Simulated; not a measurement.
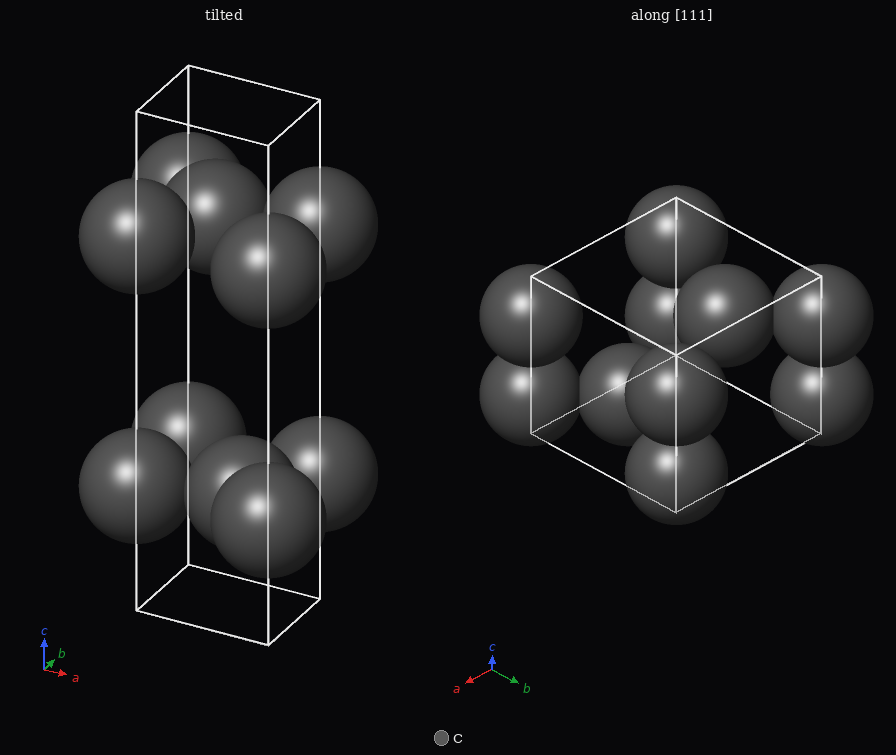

Shown here is a space-filling view of the crystal, taken slightly off an axis and along [111]. Lines trace the edges of the conventional unit cell. Cell: a = 2.465 Å, b = 2.465 Å, c = 6.738 Å, α = 90.00°, β = 90.00°, γ = 120.00°.

- The element is carbon.
- It belongs to space group P6_3/mmc (No. 194) and has a primitive hexagonal lattice.
- Among the common structure types it is graphite type.
- The cell holds four atoms.
- Each C atom is coordinated by three C in a trigonal planar arrangement at about 1.4 Å.

The model was built from a structure as deposited in the Crystallography Open Database. Earlier steps of the study may have refined or changed the cell and positions. It was run through an electronic-structure code as a DFT input.

Time and hardware: the PBE+D3(BJ) phonon run behind this took 31 s on one thread of AMD EPYC 9R45 (Zen 5), with a peak memory of 1 GiB. The host was shared, and the program was a development build.
